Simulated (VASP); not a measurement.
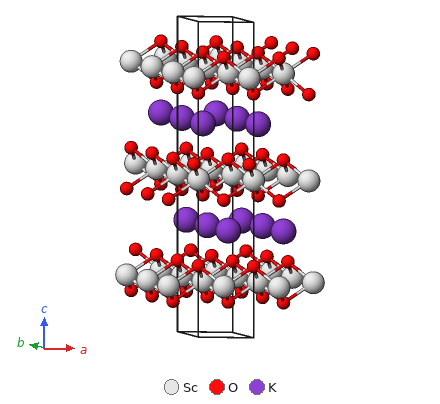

KScO₂ (space group R-3m, No. 166): a cell listed in the Materials Project, as set up for an electronic-structure calculation.

Bonds are taken as O–Sc below 2.4 Å; K is left out of the net, as the electropositive filling of the structure. The graph is simplified in the usual way: terminal and isolated atoms are pruned, two-connected atoms become edges.

What kind of net remains, and which atoms are its nodes?

A binodal (3,6)-connected, two-periodic (layers) net: O is a 3-connected node; Sc is a 6-connected node, in the ratio 2:1.

Name the underlying net.

It is the kgd net, known from the layers of CdI2 (1T type).

How do the layers lie?

The layers lie parallel to (001).

How many nodes does the smallest cycle have?

Four.

The simplified net, drawn on the atoms' positions. Nodes are coloured by element. One layer is drawn. Edges to nodes outside the piece are drawn as stubs.

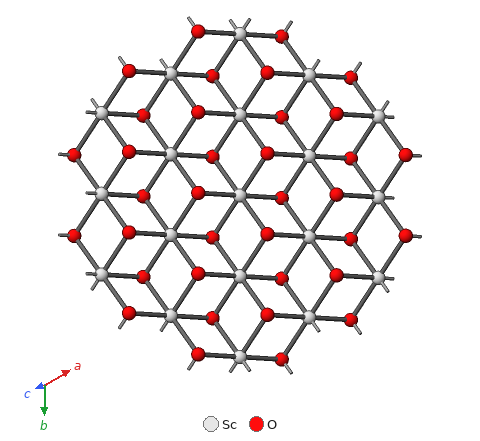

Cost: the PBE single point behind this (4 atoms in its input) took 5.2 min (wall time) on one MPI rank of Intel Xeon Platinum 8559C (Emerald Rapids). The command was `mpirun -np 1 vasp_std > vasp.out`. The host was shared, so the time is rough.
